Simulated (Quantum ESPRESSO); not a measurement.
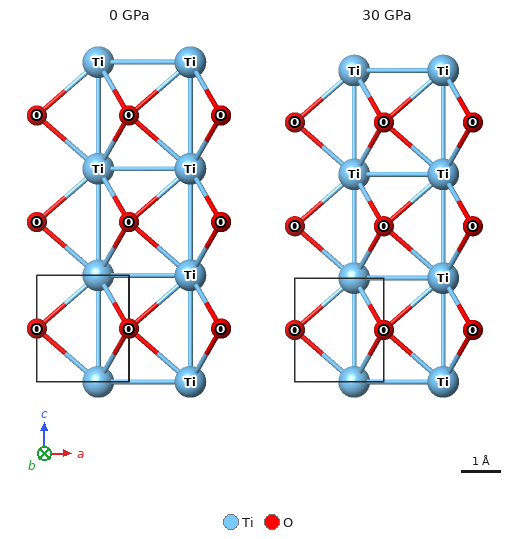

A crystal of TiO (set up in P-6m2), relaxed (cell and atoms) at several target pressures. The picture shows the first and the last member. Style: ball-and-stick. Shown: the cell of the calculation, repeated 2 × 1 × 3 with one cell outlined, along the b axis.

Computed with Quantum ESPRESSO 7.5: PBEsol, GBRV 1.5 PBEsol. (plane-wave cutoff 707.5 eV; k-point mesh 10 × 10 × 8; occupations fermi-dirac; smearing width 0.05 eV; no spin polarisation)

```csv
pressure (GPa),volume (Å³/atom),a (Å),c (Å)
0,9.423,2.790,2.795
2,9.351,2.782,2.789
5,?,?,?
10,9.090,2.754,2.767
20,8.810,2.723,2.743
30,8.569,2.696,2.722
```

Question: Estimate the missing row from the others, and compare with the calculation.

Answer: Murnaghan's form V = V₀(1 + B′P/B₀)^(−1/B′), with V₀ = 9.423 Å³ from the row at zero pressure, fits the other rows with B₀ = 258 GPa and B′ = 4.14 (largest miss 0.001 Å³). At 5 GPa it gives 9.423 × (1 + 4.14 × 5/258)^(−1/4.14) = 9.249 Å³ per atom. The calculation gives 9.248 Å³/atom (a = 2.772 Å, c = 2.781 Å). The estimate is 0.001 Å³/atom too high. From the first member to the last: Ti–Ti 2.790 → 2.696 Å, Ti–Ti 2.795 → 2.722 Å, O–Ti 2.133 → 2.068 Å.

The whole series:

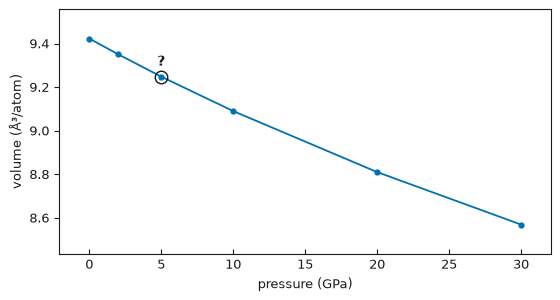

Whether another phase lies lower wasn't checked.

Timing: 6 timed runs behind this (PBEsol cell relaxation; inputs of 2 atoms) took 61 to 74 s of wall time each (median 72 s), on 2 MPI ranks of Arm Neoverse V1. Launch command: `OMP_NUM_THREADS=1 mpirun -n 2 pw.x -nk 2 -in pw.in > pw.out`. The hosts were shared with other jobs.
